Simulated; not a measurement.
GaN: single-point calculation (part 1 of 2)

System: GaN (slab, 10 atoms in the cell).
Method: DFT PBE, scalar-relativistic, plane waves, PAW, no spin polarisation.

The structure derives from a Materials Project entry. It belongs to a series of runs on one base structure; here: vacuum: 22. Figures and captions count atoms from 1; the log counts them from 0 in places.

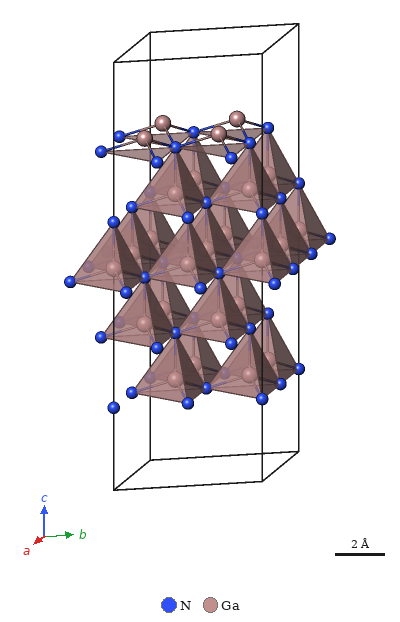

*The input geometry (polyhedral view of the 2 × 2 repeat of the cell, with the vacuum cut short, seen slightly off an axis; polyhedra are completed across the faces of the cell). An atom can appear more than once, as a periodic image.*

## The input
```yaml
crystal:
  lattice:
    - [3.2162589223, 0.0, 0.0]
    - [-1.6081294611, 2.7853619318, 0.0]
    - [0.0, 0.0, 33.160773757]
  atoms:
    - { symbol: "N", position: [0.0, 0.0, 0.3317172295] }
    - { symbol: Ga, position: [0.3333333333, 0.6666666667, 0.3515152025] }
    - { symbol: "N", position: [0.3333333333, 0.6666666667, 0.4109091215] }
    - { symbol: Ga, position: [0.6666666667, 0.3333333333, 0.4307070945] }
    - { symbol: "N", position: [0.6666666667, 0.3333333333, 0.4901010135] }
    - { symbol: Ga, position: [0.0, 0.0, 0.5098989865] }
    - { symbol: "N", position: [0.0, 0.0, 0.5692929055] }
    - { symbol: Ga, position: [0.3333333333, 0.6666666667, 0.5890908785] }
    - { symbol: "N", position: [0.3333333333, 0.6666666667, 0.6484847975] }
    - { symbol: Ga, position: [0.6666666667, 0.3333333333, 0.6682827705] }
basis:
  ecutwfc: 420
kpoints:
  mp_grid: { grid: [9, 9, 1] }
hamiltonian:
  xc: pbe
scf:
  occupations: { method: gaussian, width: 0.05 }
output:
  forces: true
  stress: true
  eigenvalues: true
  write_density: true
  write_potential: true
  elf: true
  volumetric_format: npy
efield:
  axis: 3
  dipole_correction: true
  ramp_width: 0.04
```

Run as:
```bash
dft run input.yaml --threads 1 --pin off --max-ram 2560MiB --backend cpu --events-out ev --progress --plain --runs-dir out
```

## Output
```
Engine: dft, x86_64-unknown-linux-gnu
Pseudopotentials: kind: paw
Pseudopotential: N, paw, valence charge 5, recommended cutoff 420 eV (normal), N.paw
Pseudopotential: Ga, paw, valence charge 13, recommended cutoff 420 eV (normal), Ga.paw
Functional definition: PBE
  parameter kappa = 0.804
  parameter beta = 0.06672455060314922
  exchange = pbe_x(kappa = kappa, mu = beta*pi^2/3)
  correlation = pbe_c(beta = beta)
Crystal: 10 atoms, lattice volume = 297.069 Å³
Basis set: ecut = 420 eV, 5931 PW (Γ), exchange–correlation on 48×48×450 points (8 copies of the dense FFT grid, shifted against one another)
Bands: 55, of which v1, the nominal top of the filled ones, is band 45 counted from 1 (44 counted from 0)
Symmetry: 6 space group operations
Space group: P3m1 (ITA 156), of the structure as read, at distance tolerance 6.7e-5 Å
k-points: 12 of 81 (time reversal used)
Non-local potential: N, projectors of the file, l = 0: 2, l = 1: 2, l = 2: 1
Non-local potential: Ga, projectors of the file, l = 0: 2, l = 1: 2, l = 2: 3, l = 3: 1
PAW form: soft (Blöchl's): semilocal exchange-correlation on the pseudo side does not see the compensation charge
PAW one-centre angular grid: N, 110 points (default); XC on 64 Gauss nodes
PAW one-centre angular grid: Ga, 590 points (default); XC on 64 Gauss nodes
Initial density: superposition of atomic densities (neutral atoms: chi_scale 0, normalization atom), corrected by the library's trained network
Initial wavefunctions: pseudopotential atomic-orbital guess
Functional: x = pbe(κ = 0.804, μ = 0.2195149727645171), c = pbe(β = 0.06672455060314922)
SCF iter   1: F=—  HF=-20836.186377 eV  |F-HF|=—  |Δ(HF+E_count)|=         —  Δρ=1.34e-2  dr2=1.11e1  ethr=1.77e-3  p=0.155 e·Å  D=9.45e-2 V/Å  ΔV_dip=-3.13 eV  dr2_dipole=6.59e0  V_vac-E_F(+/−)=4.24/7.37 eV  ⟨swp⟩=7.0  Hψ=2831  notcnv=0  defer=30
efield: sawtooth ramp at fractional position 0.9800 (placed from the atoms, in the widest stretch of the axis that holds none; the zero of the levels goes with the place), width 0.0400; the density the first Hamiltonian is built on has a dipole p = 0.155 e·Å; the dipole correction subtracts the counter field D = 9.45e-2 V/Å, which shifts the + side's vacuum level by -3.13 eV against the − side's; the planar-averaged density in the ramp window peaks in size at 5.4e-6 e/Å³
preconditioner: auto → LDOS  [insulator: Δε(μ)=0.055 eV  Ē_g=15.527 eV  σ=0.050 eV  W_gap=0.51  n_scr=22 (ndim 8)  ℏωp=20.4 eV  f_vac=0.568  D(μ)=4.36/eV (n_scr^D=16)  ε∞_Penn≈2.7  β→1.0]
SCF iter   2: F=—  HF=-20836.056466 eV  |F-HF|=—  |Δ(HF+E_count)|=   1.30e-1  Δρ=6.69e-3  dr2=1.60e0  ethr=1.77e-3  p=0.166 e·Å  D=1.01e-1 V/Å  ΔV_dip=-3.36 eV  dr2_dipole=8.97e-1  V_vac-E_F(+/−)=4.13/7.49 eV  ⟨swp⟩=2.0  Hψ=814  notcnv=0  defer=48
SCF iter   3: F=—  HF=-20836.087660 eV  |F-HF|=—  |Δ(HF+E_count)|=   3.12e-2  Δρ=4.76e-3  dr2=1.51e0  ethr=1.77e-3  p=0.160 e·Å  D=9.73e-2 V/Å  ΔV_dip=-3.23 eV  dr2_dipole=9.15e-1  V_vac-E_F(+/−)=4.24/7.47 eV  ⟨swp⟩=1.5  Hψ=629  notcnv=0  defer=48
SCF iter   4: F=—  HF=-20836.082188 eV  |F-HF|=—  |Δ(HF+E_count)|=   5.47e-3  Δρ=2.54e-3  dr2=2.83e-1  ethr=1.67e-3  p=0.163 e·Å  D=9.93e-2 V/Å  ΔV_dip=-3.29 eV  dr2_dipole=1.58e-1  V_vac-E_F(+/−)=4.20/7.49 eV  ⟨swp⟩=1.3  Hψ=617  notcnv=0  defer=49
SCF iter   5: F=—  HF=-20836.081753 eV  |F-HF|=—  |Δ(HF+E_count)|=   4.35e-4  Δρ=2.66e-3  dr2=3.31e-1  ethr=3.15e-4  p=0.164 e·Å  D=9.96e-2 V/Å  ΔV_dip=-3.30 eV  dr2_dipole=1.90e-1  V_vac-E_F(+/−)=4.19/7.50 eV  ⟨swp⟩=1.5  Hψ=658  notcnv=0  defer=51
SCF iter   6: F=—  HF=-20836.081476 eV  |F-HF|=—  |Δ(HF+E_count)|=   2.78e-4  Δρ=2.26e-3  dr2=2.63e-1  ethr=3.15e-4  p=0.164 e·Å  D=9.96e-2 V/Å  ΔV_dip=-3.30 eV  dr2_dipole=1.53e-1  V_vac-E_F(+/−)=4.20/7.50 eV  ⟨swp⟩=1.3  Hψ=618  notcnv=0  defer=51
SCF iter   7: F=—  HF=-20836.080815 eV  |F-HF|=—  |Δ(HF+E_count)|=   6.61e-4  Δρ=4.25e-4  dr2=5.83e-3  ethr=2.92e-4  p=0.163 e·Å  D=9.93e-2 V/Å  ΔV_dip=-3.29 eV  dr2_dipole=3.01e-3  V_vac-E_F(+/−)=4.21/7.50 eV  ⟨swp⟩=1.3  Hψ=661  notcnv=0  defer=51
SCF iter   8: F=—  HF=-20836.080821 eV  |F-HF|=—  |Δ(HF+E_count)|=   6.42e-6  Δρ=3.52e-4  dr2=4.45e-3  ethr=6.48e-6  p=0.164 e·Å  D=9.97e-2 V/Å  ΔV_dip=-3.30 eV  dr2_dipole=2.47e-3  V_vac-E_F(+/−)=4.20/7.50 eV  ⟨swp⟩=1.2  Hψ=679  notcnv=0  defer=52
SCF iter   9: F=—  HF=-20836.080803 eV  |F-HF|=—  |Δ(HF+E_count)|=   1.81e-5  Δρ=2.11e-4  dr2=3.42e-3  ethr=4.94e-6  p=0.164 e·Å  D=9.98e-2 V/Å  ΔV_dip=-3.31 eV  dr2_dipole=1.86e-3  V_vac-E_F(+/−)=4.19/7.50 eV  ⟨swp⟩=1.0  Hψ=608  notcnv=0  defer=52
SCF iter  10: F=—  HF=-20836.080783 eV  |F-HF|=—  |Δ(HF+E_count)|=   2.03e-5  Δρ=1.02e-4  dr2=4.68e-4  ethr=3.80e-6  p=0.164 e·Å  D=9.98e-2 V/Å  ΔV_dip=-3.31 eV  dr2_dipole=1.88e-4  V_vac-E_F(+/−)=4.19/7.50 eV  ⟨swp⟩=1.2  Hψ=626  notcnv=0  defer=50
SCF iter  11: F=—  HF=-20836.080787 eV  |F-HF|=—  |Δ(HF+E_count)|=   4.10e-6  Δρ=8.51e-5  dr2=5.71e-5  ethr=5.20e-7  p=0.164 e·Å  D=9.99e-2 V/Å  ΔV_dip=-3.31 eV  dr2_dipole=6.43e-6  V_vac-E_F(+/−)=4.19/7.50 eV  ⟨swp⟩=1.0  Hψ=610  notcnv=0  defer=50
SCF iter  12: F=—  HF=-20836.080687 eV  |F-HF|=—  |Δ(HF+E_count)|=   9.94e-5  Δρ=5.82e-5  dr2=2.28e-5  ethr=6.35e-8  p=0.164 e·Å  D=9.98e-2 V/Å  ΔV_dip=-3.31 eV  dr2_dipole=2.33e-9  V_vac-E_F(+/−)=4.19/7.50 eV  ⟨swp⟩=1.9  Hψ=634  notcnv=0  defer=50
SCF iter  13: F=—  HF=-20836.080689 eV  |F-HF|=—  |Δ(HF+E_count)|=   1.83e-6  Δρ=4.76e-5  dr2=2.83e-5  ethr=2.53e-8  p=0.164 e·Å  D=9.97e-2 V/Å  ΔV_dip=-3.31 eV  dr2_dipole=1.41e-5  V_vac-E_F(+/−)=4.19/7.50 eV  ⟨swp⟩=1.9  Hψ=644  notcnv=0  defer=50
SCF iter  14: F=—  HF=-20836.080690 eV  |F-HF|=—  |Δ(HF+E_count)|=   3.58e-7  Δρ=2.45e-5  dr2=3.20e-6  ethr=2.53e-8  p=0.164 e·Å  D=9.97e-2 V/Å  ΔV_dip=-3.30 eV  dr2_dipole=3.84e-7  V_vac-E_F(+/−)=4.19/7.50 eV  ⟨swp⟩=1.1  Hψ=611  notcnv=0  defer=50
SCF iter  15: F=—  HF=-20836.080690 eV  |F-HF|=—  |Δ(HF+E_count)|=   6.43e-7  Δρ=1.07e-5  dr2=7.84e-7  ethr=3.56e-9  p=0.164 e·Å  D=9.96e-2 V/Å  ΔV_dip=-3.30 eV  dr2_dipole=1.72e-7  V_vac-E_F(+/−)=4.19/7.49 eV  ⟨swp⟩=2.1  Hψ=729  notcnv=0  defer=48
SCF iter  16: F=—  HF=-20836.080691 eV  |F-HF|=—  |Δ(HF+E_count)|=   4.03e-7  Δρ=1.55e-5  dr2=4.12e-6  ethr=8.71e-10  p=0.164 e·Å  D=9.96e-2 V/Å  ΔV_dip=-3.30 eV  dr2_dipole=2.21e-6  V_vac-E_F(+/−)=4.19/7.49 eV  ⟨swp⟩=2.1  Hψ=760  notcnv=0  defer=48  recentre
SCF iter  17: F=—  HF=-20836.080691 eV  |F-HF|=—  |Δ(HF+E_count)|=   1.30e-8  Δρ=8.75e-6  dr2=4.78e-7  ethr=8.71e-10  p=0.164 e·Å  D=9.96e-2 V/Å  ΔV_dip=-3.30 eV  dr2_dipole=1.68e-7  V_vac-E_F(+/−)=4.19/7.49 eV  ⟨swp⟩=1.0  Hψ=612  notcnv=0  defer=48
SCF iter  18: F=—  HF=-20836.080691 eV  |F-HF|=—  |Δ(HF+E_count)|=   1.11e-7  Δρ=5.18e-6  dr2=3.68e-7  ethr=5.32e-10  p=0.164 e·Å  D=9.96e-2 V/Å  ΔV_dip=-3.30 eV  dr2_dipole=1.82e-7  V_vac-E_F(+/−)=4.19/7.49 eV  ⟨swp⟩=2.0  Hψ=742  notcnv=0  defer=48
SCF iter  19: F=—  HF=-20836.080691 eV  |F-HF|=—  |Δ(HF+E_count)|=   1.66e-7  Δρ=3.50e-6  dr2=1.74e-7  ethr=4.09e-10  p=0.164 e·Å  D=9.96e-2 V/Å  ΔV_dip=-3.30 eV  dr2_dipole=8.23e-8  V_vac-E_F(+/−)=4.19/7.49 eV  ⟨swp⟩=1.0  Hψ=614  notcnv=0  defer=48
SCF iter  20: F=-20836.080691 eV  HF=-20836.080691 eV  |F-HF|=2.98e-8  |Δ(HF+E_count)|=   1.42e-7  Δρ=1.91e-6  dr2=2.50e-8  ethr=1.11e-10  p=0.164 e·Å  D=9.97e-2 V/Å  ΔV_dip=-3.30 eV  dr2_dipole=7.18e-9  V_vac-E_F(+/−)=4.19/7.49 eV  ⟨swp⟩=23.1  Hψ=5901  notcnv=0
SCF 1 converged in 20 iterations: F = -20836.080691 eV  dr2 = 2.50e-8
  greatest PAW one-centre occupation: 0.995 electrons in one spin orbital (limit 2), on the Ga atom at site 9 (counted from 0), in its partial waves of l = 2
```

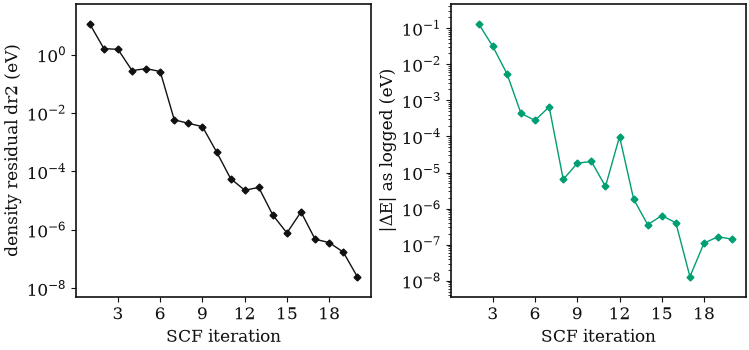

*Convergence of the self-consistent field: density residual dr2 and size of the energy change against the SCF iteration.*

The residual comes down, with one marked jump up, by a factor of about 5, at step 16.

```
WARN: The output density's exchange-correlation potential varies sharply where the density is thin. Do not read a vacuum level from v_tot or v_xc, or from such a field of the output density. On a cell that repeats whose density bears no net charge and no dipole along the vacuum's axis use v_es (v_loc + v_h of the components); under efield.dipole_correction with no amplitude use v_es + v_field, which holds any external_charges[].barrier, or the levels of the report's work_function block, which leave it out; under a non-zero efield.amplitude the vacuum is tilted and has no level; on a cell that repeats and bears such a dipole with no correction it is tilted too, and efield.dipole_correction with no amplitude gives each side of its ramp a level where efield: is served; in a cell that repeats whose density bears a net charge (total_charge, or a fill off its count) it is curved and has none; of a slab under crystal.periodic whose density bears no net charge use v_es, which has a level on each side, short of where the two are joined; of another it falls or rises all the way out and has none; of a slab beside external_charges read slab_vacuum_level instead, which it has where they leave it neutral. The grid or the basis barely resolves most such structure, and the values can differ between equally converged runs; as a rule a tighter scf.convergence.dr2_threshold does not remove it. Where the density itself ripples (under the LDA too) a higher basis.ecutwfc lessens it. The files hold the spikes' plane waves up to the density's cutoff. Files: v_tot_of_output_density and the like, and their columns of v_z.tsv (output.write_potential); v_xc_of_output_density and the like, and their columns of v_comp_z.tsv (output.write_potential_components). Measured: with its Gaussian average of σ = 0.25 Å subtracted twice, the exchange-correlation potential is over 0.1 eV at 40 of the grid points where the equally averaged density (valence and model cores) is under 1e-3 e/Å³, and 0.299 eV at the most among them, at an averaged density of 2.5e-7 e/Å³. The input density's (outcome.potential() and, of a run that writes arrays, v_tot and v_xc) is over 0.1 eV, so measured, at 36 points of its own thin density, 0.123 eV at the most. See output.write_potential in the manual, Limitations
SCF converged after 20 iterations
Free energy (F): -20836.080691 eV
Harris-Foulkes:  -20836.080691 eV  (|F-HF|=2.98e-8)
Internal energy: -20836.060063 eV  (E = F + TS)
E sigma→0 (E₀):  -20836.070377 eV
Entropy (-TS):   -0.020628 eV (-2.063 meV/atom)
Fermi energy:    0.509504 eV
Dipole field:    D = 0.099558 V/Å  (p = 0.163445 e·Å, saw-weighted, corrected)
Work function:   Φ+ = 4.1917 eV   Φ− = 7.4932 eV
Levels:          The Fermi level and band energies are counted from a zero that moves with the ramp; work functions are not
```

Timing: the PBE single point behind this (10 atoms in its input) took 38 s of wall time on one thread of Intel Xeon Platinum 8259CL (Skylake/Cascade Lake), with a peak memory of 0.58 GiB. The host was shared, and the program was a development build.
